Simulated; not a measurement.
# Geometry relaxation of TiIn$_{15}$O$_{24}$ (part 5 of 5)

The same run, continued: TiIn$_{15}$O$_{24}$ (defect cell, 40 atoms in the cell); DFT PBE, scalar-relativistic, plane waves, PAW, spin-polarised; cutoff 420 eV, 2×2×2 k-mesh, Gaussian smearing of 0.02 eV, collinear spins. The structure derives from a Materials Project entry. It belongs to a series of runs on one base structure; here: Ti_In, charge +0, atoms relaxed at the host's cell.

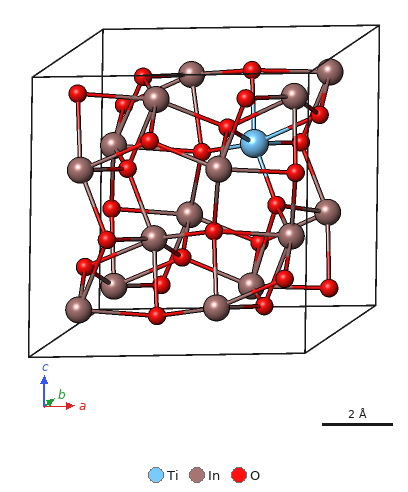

Fig. 1: The geometry at step 8 of the log (ball-and-stick view of the cell of the calculation, seen slightly off an axis).

Trajectory as extended XYZ, continued:
```
40
Lattice="-5.5752 -3.2189 4.9190 5.5752 -3.2189 4.9190 0.0000 6.4377 4.9190" Properties=species:S:1:pos:R:3:forces:R:3 step=8 energy=-100091.15279
Ti    0.0000    0.0000    9.4999    0.0000   0.0000  -0.0205
In    0.0038    3.2125    4.5592    0.0049  -0.0102  -0.0007
In    2.7802   -1.6095    4.5592   -0.0113   0.0009  -0.0007
In   -2.7840   -1.6030    4.5592    0.0064   0.0093  -0.0007
In    0.0000    0.0000   12.6775    0.0000   0.0000   0.0112
In    0.0079    3.1887    7.7297   -0.0138  -0.0199   0.0074
In    2.7575   -1.6011    7.7297   -0.0103   0.0219   0.0074
In   -2.7654   -1.5875    7.7297    0.0241  -0.0020   0.0074
In    0.0000    0.0000    5.2742    0.0000   0.0000   0.0126
In    0.0017   -3.2117   10.2028   -0.0055  -0.0018  -0.0076
In   -2.7823    1.6044   10.2028    0.0012   0.0056  -0.0076
In    2.7806    1.6073   10.2028    0.0043  -0.0039  -0.0076
In    0.0000    0.0000    2.1091    0.0000   0.0000   0.0031
In    0.0304   -3.2643    6.9808    0.0055   0.0053   0.0020
In   -2.8422    1.6058    6.9808    0.0018  -0.0075   0.0020
In    2.8117    1.6585    6.9808   -0.0074   0.0021   0.0020
O    -1.9711   -0.1663    6.1424   -0.0041   0.0111  -0.0026
O     3.5950   -0.1595    6.1654    0.0038   0.0107   0.0027
O     0.8247    4.6421    6.1409    0.0040   0.0049  -0.0054
O     0.8065    1.3576   11.0298   -0.0111  -0.0223  -0.0083
O     0.8415    1.7902    6.1424    0.0116  -0.0020  -0.0026
O     0.7725   -1.3772   11.0298   -0.0137   0.0208  -0.0083
O    -1.9356   -3.0336    6.1654    0.0074  -0.0086   0.0027
O     3.6078   -3.0353    6.1409    0.0022  -0.0059  -0.0054
O     1.1296   -1.6239    6.1424   -0.0075  -0.0090  -0.0026
O    -4.4325   -1.6068    6.1409   -0.0062   0.0010  -0.0054
O    -1.5790    0.0196   11.0298    0.0248   0.0015  -0.0083
O    -1.6593    3.1931    6.1654   -0.0111  -0.0021   0.0027
O     1.7130    0.1062    8.6983    0.0018  -0.0103   0.0060
O    -3.6041    0.2066    8.5885    0.0007   0.0107   0.0053
O    -0.8277   -4.5987    8.5978    0.0043  -0.0062   0.0008
O    -0.8129   -1.4589    3.6916   -0.0052   0.0055  -0.0015
O    -0.9485    1.4305    8.6983    0.0081   0.0067   0.0060
O     4.3964    1.5825    8.5978    0.0032   0.0069   0.0008
O     1.6699    0.0254    3.6916   -0.0022  -0.0072  -0.0015
O     1.6231   -3.2245    8.5885   -0.0096  -0.0048   0.0053
O    -0.7646   -1.5366    8.6983   -0.0098   0.0037   0.0060
O    -0.8570    1.4335    3.6916    0.0074   0.0017  -0.0015
O     1.9810    3.0179    8.5885    0.0089  -0.0059   0.0053
O    -3.5687    3.0162    8.5978   -0.0076  -0.0006   0.0008
```

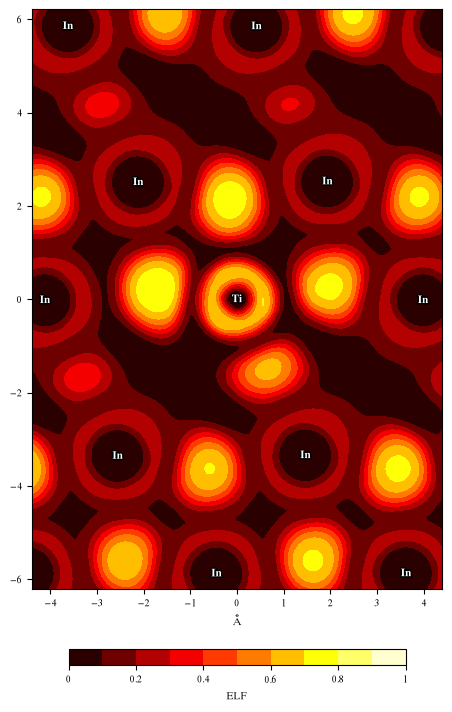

Fig. 2: Electron localisation function on the (101̄) plane of the calculation cell. Atoms in the plane: Ti and In. The strong features right at Ti lie inside the PAW spheres (semicore, d or f shells) and say nothing about bonding. The plotted fields are those of the smooth pseudo-waves, so they aren't physical inside the PAW spheres.

Key numbers:

```json
{"quantity": "outcome", "value": "converged"}
{"quantity": "electrons treated", "value": "351"}
{"quantity": "free energy", "value": "−100091.1528 eV"}
{"quantity": "Fermi energy", "value": "10.706 eV"}
{"quantity": "gap on the k-point mesh", "value": "none (metallic)"}
{"quantity": "net moment of the cell", "value": "0.00 μB"}
{"quantity": "integrated absolute moment", "value": "0.00 μB"}
{"quantity": "final volume", "value": "529.66 Å³"}
{"quantity": "largest force (length of the vector) at the end", "value": "0.026 eV/Å"}
{"quantity": "wall time", "value": "3.8 min (CPU time 30 min)"}
{"quantity": "peak memory", "value": "2.5 GiB"}
```

Notes:

Warnings of the run: starting moments were lost or changed.

Hardware: 8 threads of Arm Neoverse V1. The machine was shared, and the program was a development build.
